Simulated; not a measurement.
```yaml
crystal:
  lattice:
    - [3.27620, 0.00000, 0.00000]
    - [-1.63810, 2.83727, 0.00000]
    - [0.00000, 0.00000, 41.44672]
  atoms:
    - { symbol: Se, position: [0.33333, 0.66667, 0.20508] }
    - { symbol: Mo, position: [0.66667, 0.33333, 0.24548] }
    - { symbol: Se, position: [0.33333, 0.66667, 0.28589] }
    - { symbol: Se, position: [0.66667, 0.33333, 0.35867] }
    - { symbol: Mo, position: [0.33333, 0.66667, 0.39908] }
    - { symbol: Se, position: [0.66667, 0.33333, 0.43948] }
    - { symbol: Se, position: [0.33333, 0.66667, 0.51253] }
    - { symbol: Mo, position: [0.66667, 0.33333, 0.55294] }
    - { symbol: Se, position: [0.33333, 0.66667, 0.59335] }
    - { symbol: Se, position: [0.66667, 0.33333, 0.66622] }
    - { symbol: Mo, position: [0.33333, 0.66667, 0.70667] }
    - { symbol: Se, position: [0.66667, 0.33333, 0.74615] }
    - { symbol: O, position: [0.66667, 0.33333, 0.78559] }
```

The program warned that a starting moment wasn't kept; spin-polarised, but the moments vanished.

Theory: DFT PBE+D3(BJ), scalar-relativistic, plane waves, PAW.

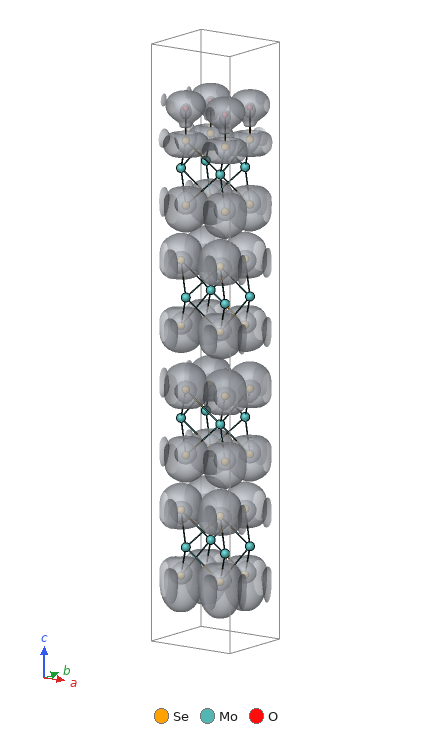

Mo4Se8O (slab). Isosurface of the electron localisation function at 0.65 (grey), seen slightly off an axis. Only the valence region is drawn (cores and ρ < 0.01 e/Å³ removed). Sticks mark near contacts.

Core electrons are frozen (PAW), and the valence fields are smoothed inside the atomic spheres.

> Describe the localisation domains.

The ELF exceeds this value in one region on O in which the atom's valence shell and bonds are merged and eight regions wrapped around Se (the valence shell of each), counted in one cell of 13 atoms. Counts are for one cell; the picture repeats the cell along the surface.

Values along the shortest contacts:
Se–O (1.63 Å): the ELF peaks at about 0.70 between the atoms. Mo–Se (2.50 Å): the ELF is about 0.45 at the midpoint.

> Does the calculation give a band gap?

It is gapped, with a Kohn–Sham gap of 0.95 eV on the k-point mesh, an upper bound to the gap of this method.

Timing: the PBE+D3(BJ) relaxation behind this (13 atoms in its input) needed 3.3 min (wall time) on 4 threads of Intel Xeon 6975P-C (Granite Rapids), with a peak memory of 1.7 GiB. Command: `dft run input.yaml --threads 4 --pin off --max-ram 10240MiB --backend cpu --events-out ev --progress --plain --runs-dir out`. The host was shared with other jobs. The program was a development build.
